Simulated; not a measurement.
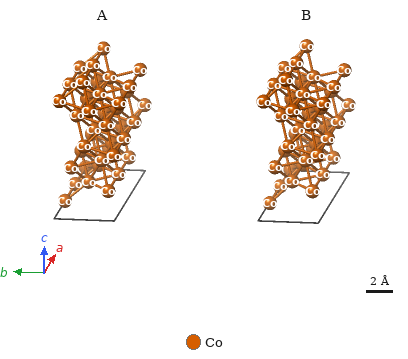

Two geometries of a slab of composition Co (cut from the P6_3/mmc phase), drawn at one scale. One is the start of a relaxation, the other its converged end. The picture is a ball-and-stick view of the 3 × 1 repeat of the cell, outlined in the plane, without the vacuum, seen from a free direction.

The calculation used DFT PBEsol, scalar-relativistic, plane waves, PAW. (plane-wave cutoff 420 eV; k-point mesh 14 × 8 × 1; occupations gaussian; smearing width 0.1 eV; collinear spin; dipole correction; atoms relaxed in a fixed cell; force threshold 0.02 eV/Å; at most 60 steps)

Question: Which geometry has the lower energy?

Answer: Structure A is the relaxed one. Case: (1 0 1) slab, atoms relaxed. The slab is the (1 0 1) face of Co. After 3 accepted moves (4 points after the start) the energy has fallen by 0.281 eV per cell of the calculation. Largest force component: 1.3 eV/Å at the start, 0.011 eV/Å at the end. The line search rejected the trial step at point 3 of the run, counted from 0. The largest moves relative to the structure's centre, 0.21 Å, are those of Co atoms. The lattice vectors keep their values. Near-neighbour distances that change, for instance: Co–Co 2.456 → 2.310 Å, Co–Co 2.439 → 2.351 Å, Co–Co 2.439 → 2.494 Å, Co–Co 2.439 → 2.408 Å. Bond angles that change, for instance: Co–Co–Co 90.0° → 97.4°, Co–Co–Co 59.8° → 64.7°, Co–Co–Co 60.0° → 64.2°.

Timing: the PBEsol relaxation behind this (12 atoms in its input) took 20 min of wall time on 4 threads of Arm Neoverse V2, with a peak memory of 3.4 GiB. Launch command: `dft run input.yaml --threads 4 --pin off --max-ram 10240MiB --backend cpu --events-out ev --progress --plain --runs-dir out`. The host was shared with other jobs. The program was a development build.
